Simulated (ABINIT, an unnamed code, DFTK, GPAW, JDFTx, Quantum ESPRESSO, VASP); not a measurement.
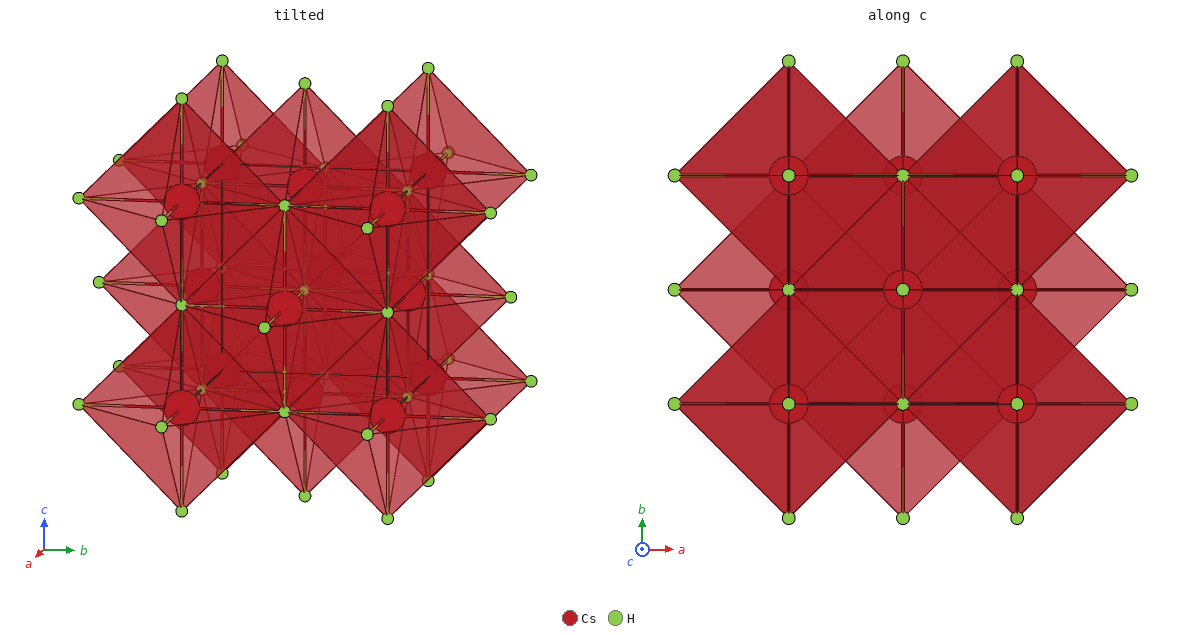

CsH, rock salt (NaCl type), space group Fm-3m (No. 225), a = 6.376 Å, b = 6.376 Å, c = 6.376 Å, α = 90.00°, β = 90.00°, γ = 90.00° (32.40 Å³/atom). An orthographic polyhedral view of the structure, slightly off an axis and along the c axis. Atoms at the boundary of the conventional unit cell (the box) are drawn once for each face, edge or corner they touch. A few atoms beyond the faces are included. The cell is a structure as deposited in the Crystallography Open Database.

The cell was scaled uniformly, at fixed shape and fractional positions, in eight programs or potential sets. Alike in all runs: functional PBE; k mesh 7 × 7 × 7 on the run's cell of 2 atoms; occupations fermi-dirac, width 0.05 eV; no spin polarisation; no spin-orbit coupling.

Energies from the unnamed code (unnamed-code PAW soft_1):

| volume (Å³/atom) | E − E(lowest point) (meV/atom) |
| --- | --- |
| 30.457 | 7.87 |
| 31.105 | 4.52 |
| 31.753 | 2.15 |
| 32.401 | 0.67 |
| 33.049 | 0.00 |
| 33.697 | 0.07 |
| 34.345 | 0.82 |

**Fit a third-order Birch-Murnaghan equation of state to these points.**

V0 = 33.31 Å³/atom (a0 = 6.435 Å), B0 = 9.1 GPa and B0′ = 3.7. V0 lies 2.8 % above the volume of the cell as given.

The same fit in all programs:

```tsv
program	V0 (Å³/atom)	a0 (Å)	B0 (GPa)	B0′
unnamed code (unnamed-code PAW soft_1)	33.31	6.435	9.1	3.7
JDFTx (PseudoDojo 0.5 standard)	?	?	?	?
VASP (PBE potentials, release 64 Cs_sv, H)	33.47	6.445	9.1	3.8
Quantum ESPRESSO (SSSP 1.3 efficiency)	33.23	6.430	9.0	3.7
ABINIT (JTH PAW PBE v2.0)	33.51	6.448	9.1	4.1
GPAW (PAW data 1.2.1)	33.46	6.445	9.1	3.4
unnamed-code LAPW (all-electron)	33.31	6.435	9.1	3.8
DFTK (PseudoDojo 0.4.1 standard)	33.26	6.432	9.1	3.7
```

**What does JDFTx (PseudoDojo 0.5 standard) give?**

V0 = 33.26 Å³/atom, a0 = 6.432 Å, B0 = 9.1 GPa and B0′ = 3.7. The other rows span 33.23 to 33.51 Å³/atom and 9.0 to 9.1 GPa.

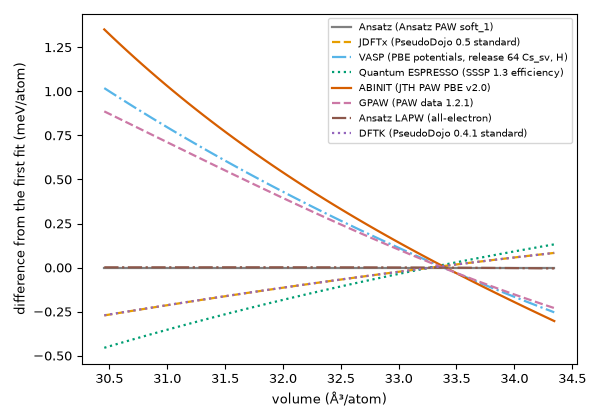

Each fitted curve, counted from its own minimum, less that of the unnamed code (unnamed-code PAW soft_1). With one functional throughout, the spread comes from potentials, basis sets and numerical settings; B0′ is uncertain by a few tenths over so narrow a range.

Wall-clock times with 2 atoms in the input, where recorded: PBE equation of state in the unnamed code (2 runs), 6.2 to 17 s each on one thread. Each time covers all that its run computed. The hosts were shared with other jobs. The unnamed code was a development build. The version of Quantum ESPRESSO was 7.5.
